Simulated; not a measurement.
The calculation's input:

```
crystal:
  lattice:
    - [0.5358376168, 2.4962191417, 2.4962191417]
    - [2.4962191417, 0.5358376168, 2.4962191417]
    - [2.4962191417, 2.4962191417, 0.5358376168]
  atoms:
    - { symbol: Ta, position: [0.5, 0.5, 0.5] }
    - { symbol: "N", position: [0.0, 0.0, 0.0] }
basis:
  ecutwfc: 500
kpoints:
  mp_grid: { grid: [26, 26, 26] }
hamiltonian:
  xc: r2scan
scf:
  occupations: { method: gaussian, width: 0.15 }
output:
  forces: true
  stress: true
  eigenvalues: true
  write_density: true
  write_potential: true
  elf: true
  volumetric_format: npy
```

Launched as:

```sh
dft run input.yaml --threads 1 --pin off --max-ram 2560MiB --backend cpu --events-out ev --progress --plain --runs-dir out
```

Below, planes, directions and counts refer to the conventional cell (a = 2.77 Å, b = 2.77 Å, c = 9.58 Å, α = 90.00°, β = 90.00°, γ = 120.00°).

Space group R-3m; computed pressure about 4 GPa in this cell.

These are results of DFT r2SCAN, scalar-relativistic, plane waves, PAW, not measurements.

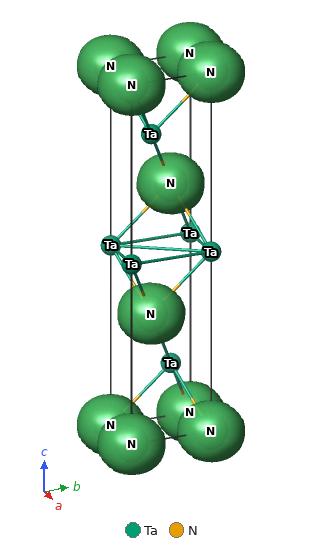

TaN. Isosurface of the ELF at 0.7 (green), seen slightly off an axis. Only the valence region is drawn (cores and ρ < 0.01 e/Å³ removed). Sticks mark near contacts.

Core electrons are frozen (PAW), and the valence fields are smoothed inside the atomic spheres.

What do the ELF domains correspond to?

Answer. The ELF exceeds this value in three regions wrapped around N (the valence shell of each), counted in one cell of 6 atoms. Any copies at cell faces, edges or corners count once.

Values along some short contacts:
Ta–N (2.26 Å): the ELF peaks at about 0.80 in the valence shell of N, 0.7 Å from its nucleus, and is about 0.15 at the midpoint; no localised pair shows between them. Ta–Ta (2.77 Å): the ELF is about 0.30 at the midpoint; no shared electron pair shows on this line.

Does the calculation give a band gap?

Answer. It has no gap at the Fermi level in this calculation; for some compounds with open d or f shells that is a failure of the functional, or of the magnetic order tried, and not a property.

Cost: the r2SCAN single point behind this (2 atoms in its input) took 82 s on one thread of Intel Xeon Platinum 8488C (Sapphire Rapids), with a peak memory of 0.87 GiB. The host was shared with other jobs. The program was a development build.
